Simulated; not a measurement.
# Calculations on SiC₂N₄

Part 1: Relaxation

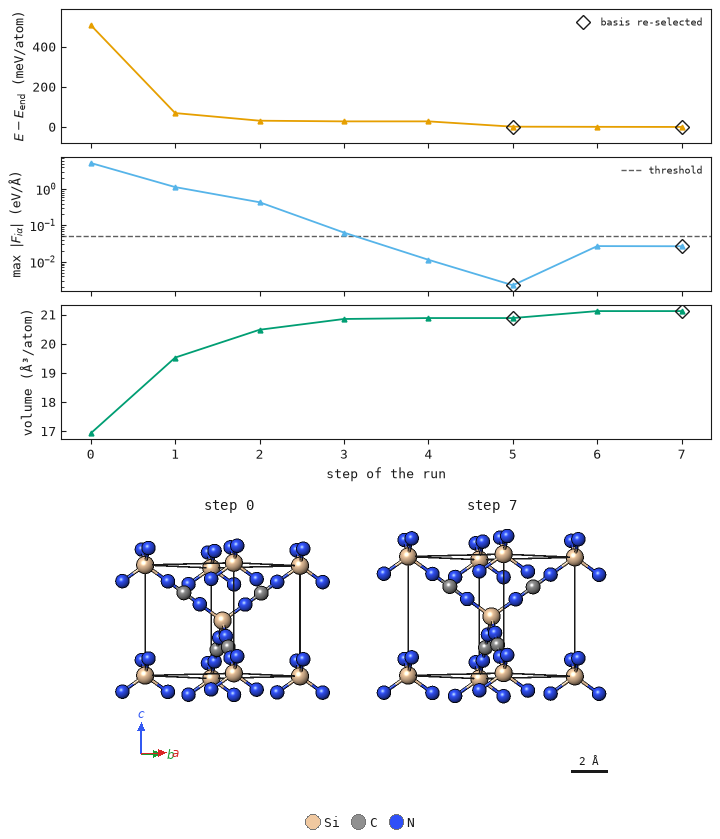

First and last geometry of a relaxation of solid SiC$_{2}$N$_{4}$ (set up in Pn-3m) (coarse preliminary run), with the history of the run. The picture is a ball-and-stick view of the cell of the calculation, seen from a free direction.

Level of theory: DFT PBEsol, scalar-relativistic, plane waves, PAW.

Input
```yaml
crystal:
  lattice:
    - [6.1885, 0.0, 0.0]
    - [0.0, 6.1885, 0.0]
    - [0.0, 0.0, 6.1885]
  atoms:
    - { symbol: Si, position: [0.0, 0.0, 0.0] }
    - { symbol: Si, position: [0.5, 0.5, 0.5] }
    - { symbol: C, position: [0.75, 0.75, 0.75] }
    - { symbol: C, position: [0.75, 0.25, 0.25] }
    - { symbol: C, position: [0.25, 0.25, 0.75] }
    - { symbol: C, position: [0.25, 0.75, 0.25] }
    - { symbol: "N", position: [0.853, 0.853, 0.853] }
    - { symbol: "N", position: [0.647, 0.353, 0.353] }
    - { symbol: "N", position: [0.147, 0.147, 0.853] }
    - { symbol: "N", position: [0.353, 0.647, 0.353] }
    - { symbol: "N", position: [0.853, 0.147, 0.147] }
    - { symbol: "N", position: [0.647, 0.647, 0.647] }
    - { symbol: "N", position: [0.147, 0.853, 0.147] }
    - { symbol: "N", position: [0.353, 0.353, 0.647] }
basis:
  ecutwfc: 420
kpoints:
  mp_grid: { grid: [4, 4, 4] }
hamiltonian:
  xc: pbesol
scf:
  occupations: { method: gaussian, width: 0.1 }
output:
  forces: true
  stress: true
  eigenvalues: true
relax:
  adjacent_minimum: "off"
  f_tol: 0.05
  max_steps: 80
  cell: { stress_tol: 0.5 }
```

Launched with:
```bash
dft run input.yaml --threads 4 --pin off --max-ram 9216MiB --backend cpu --events-out ev --progress --plain --runs-dir out
```

Question: What do the curves and the structures tell?

Answer: It converged. After 5 accepted moves (7 points after the start) the energy has fallen by 508 meV per atom. Largest force component left free by the constraints: 5.2 eV/Å at the start, 0.027 eV/Å at the end. Pressure: 42.10 GPa at the start and 0.33 GPa at the end. The SCF was repeated twice at an unchanged geometry on a basis and grid sized afresh for the cell, which shifted the energy by 26.4 meV per atom at most. The largest moves relative to the cell, 0.017 Å, are those of 8 atoms (N7, N8, N9, N10 and others). N12 goes along [−1 −1 −1]. C and Si stay in place. The volume changes by +24.8 %, with a = b = c 6.189 → 6.662 Å (+7.7 %). Among the contacts that change: Si1–N11 1.576 → 1.679 Å, C3–N12 1.104 → 1.206 Å. The space group stays Pn-3m (No. 224).

Part 2: Dynamics

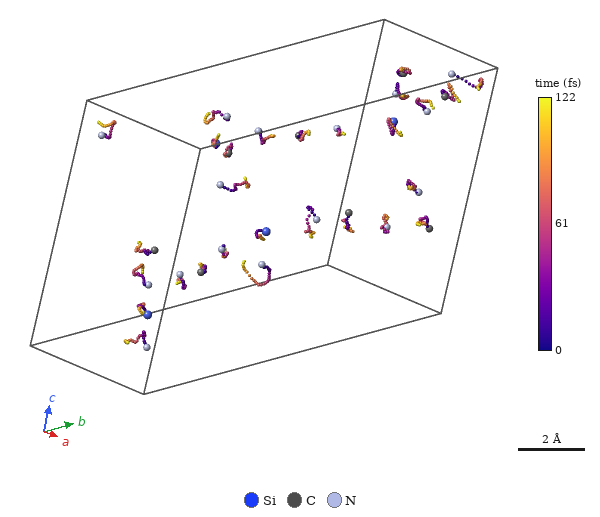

First-principles dynamics of a 28-atom cell of SiC2N4, 122 fs long. It starts from the last geometry of an earlier run, with fresh velocities. Dots mark each atom's position at evenly spaced times, coloured by time; spheres stand at the starting positions. Seen slightly off an axis in the reduced simulation cell.

The calculation used DFT PBEsol, scalar-relativistic, plane waves, PAW. Run with plane-wave cutoff 420 eV; k-point mesh 2 × 2 × 2; Fermi-Dirac smearing 0.103 eV; volume 1.06 times that of the reference cell; Langevin thermostat (NVT); set temperature 1200 K; time step 2 fs; friction 0.02 per fs.

How do the atoms move?

Answer. Root-mean-square distances from the starting positions over the second half, with the common drift of all atoms taken out: N 0.61 Å, C 0.45 Å, Si 0.31 Å. Against the typical shortest distance between atoms in the first frame, about 1.2 Å these are large excursions, but over 122 fs one can't yet tell strong vibration from the start of diffusion. 1 of the 28 free atoms end more than three quarters of that spacing from the start. The mean temperature in the second half is 1412 K (standard deviation 113 K). The potential energy in the second half lies on average 229 meV per atom below the first frame. The mean pressure there is −4.9 GPa.

Part 3: Dynamics

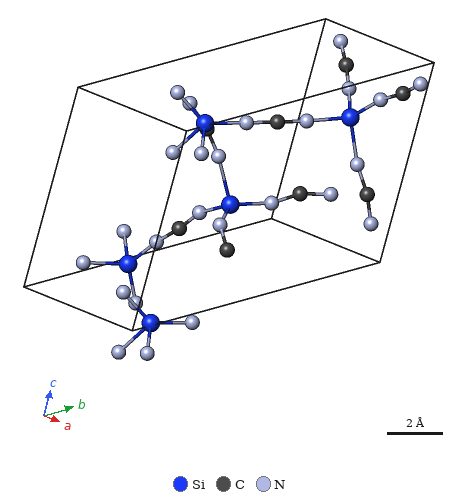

Starting frame of a dynamics run of a 28-atom cell of SiC₂N₄. It starts from the last geometry of an earlier run, with fresh velocities. A ball-and-stick model of the reduced simulation cell, seen slightly off an axis. Bonds to atoms that aren't drawn are left out. Lengths and directions refer to the drawn axes.

Level of theory: DFT PBEsol, scalar-relativistic, plane waves, PAW.

The input:
```yaml
crystal:
  lattice:
    - [-6.7343633169, 6.7343633169, 0.0]
    - [0.0, 6.7343633169, -6.7343633169]
    - [-6.7343633169, 0.0, -6.7343633169]
  atoms:
    - { symbol: Si, position: [-0.0320941096, 0.0883894002, 0.0015448318] }
    - { symbol: Si, position: [0.615908955, 0.4803590777, 0.3832274914] }
    - { symbol: Si, position: [0.7339060421, 0.8391533229, 0.7225914303] }
    - { symbol: Si, position: [0.4060425953, 0.2147066058, 0.130761046] }
    - { symbol: C, position: [0.895780855, 0.9189277809, 0.3451276733] }
    - { symbol: C, position: [0.5087876416, 0.345163039, 0.7843211927] }
    - { symbol: C, position: [0.3369583527, 0.9673525469, 0.8541061893] }
    - { symbol: C, position: [0.9802048575, 0.3287392009, 0.2876430929] }
    - { symbol: C, position: [0.8503360705, 0.465030827, 0.8533035432] }
    - { symbol: C, position: [0.4670634073, 0.8501158161, 0.2781821752] }
    - { symbol: C, position: [0.8768919218, 0.9652815994, 0.8305041434] }
    - { symbol: C, position: [0.4794375644, 0.357340674, 0.2753893467] }
    - { symbol: "N", position: [0.9351914773, 0.9494374191, 0.1961891078] }
    - { symbol: "N", position: [0.5479078867, 0.4074725818, 0.6347757614] }
    - { symbol: "N", position: [0.5049862817, 0.9191497166, 0.788820884] }
    - { symbol: "N", position: [0.131422706, 0.3020813197, 0.2034056105] }
    - { symbol: "N", position: [0.8960042966, 0.3068286516, 0.91348758] }
    - { symbol: "N", position: [0.5396012759, 0.6986445993, 0.2992074684] }
    - { symbol: "N", position: [0.8010550431, 0.9148267211, 0.7998693346] }
    - { symbol: "N", position: [0.4400913296, 0.2944057361, 0.2208435468] }
    - { symbol: "N", position: [0.1863240007, 0.9940444145, 0.9299064545] }
    - { symbol: "N", position: [0.818191304, 0.353100647, 0.3696541452] }
    - { symbol: "N", position: [0.8239609354, 0.8774966563, 0.4935430296] }
    - { symbol: "N", position: [0.4641295693, 0.2635042303, -0.0688645455] }
    - { symbol: "N", position: [0.9461316798, 0.9942783687, 0.8829682059] }
    - { symbol: "N", position: [0.5160357903, 0.4075993752, 0.3458553254] }
    - { symbol: "N", position: [0.7974388544, 0.6190461747, 0.7938094923] }
    - { symbol: "N", position: [0.4572223459, -0.0097662604, 0.2252429135] }
basis:
  ecutwfc: 420
kpoints:
  mp_grid: { grid: [2, 2, 2], shift: [0.5, 0.5, 0.5] }
hamiltonian:
  xc: pbesol
scf:
  occupations: { method: fermi_dirac, width: 0.0259 }
  lower_state_search: "off"
  convergence: { dr2_threshold: 1.0e-07 }
output:
  forces: true
  stress: true
md:
  timestep: 2.0
  n_steps: 121
  ensemble: nvt_langevin
  temperature: 300.0
  initial_velocities: maxwell_boltzmann
  seed: 7599
  friction: 0.02
```

Launched with:
```bash
dft run input.yaml --threads 4 --pin off --max-ram 9216MiB --backend cpu --events-out ev --progress --plain --runs-dir out
```

Q: What does the trajectory do?

A: Over the second half the temperature averages 326 K (spread ±51 K). The potential energy in the second half lies on average 160 meV per atom below the first frame. The first frame is far from relaxed (forces up to 10.1 eV/Å), so much of the motion is the structure settling. The mean pressure there is −3.8 GPa. In the second half of the run the atoms are, in the root-mean-square, this far from where they began (common drift taken out): N 0.35 Å, Si 0.31 Å, C 0.25 Å. Against the typical shortest distance between atoms in the first frame, about 1.2 Å these are wide excursions, but the first-neighbour bonds of the start all hold: the network flexes, or its layers or units shift against each other, without breaking.

Along the run (each row but the first and the last is the mean over the interval that it begins):

| time (fs) | potential energy (meV/atom) | T (K) | p (GPa) |
| --- | --- | --- | --- |
| 0.0 | 0.0 | 289 | -1.4 |
| 30.0 | -129.7 | 547 | -3.7 |
| 60.0 | -139.9 | 442 | -3.7 |
| 90.0 | -153.7 | 364 | -3.8 |
| 120.0 | -164.3 | 394 | -3.2 |
| 150.0 | -160.8 | 296 | -3.8 |
| 180.0 | -156.9 | 315 | -4.1 |
| 210.0 | -160.3 | 307 | -4.0 |
| 240.0 | -157.0 | 277 | -4.1 |

The paths of the atoms:

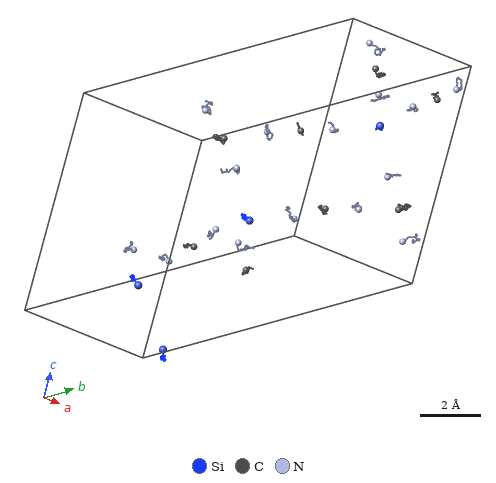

Cost: 14 min on 4 threads of Arm Neoverse V1, with other jobs on the host, peak memory 1.4 GiB.
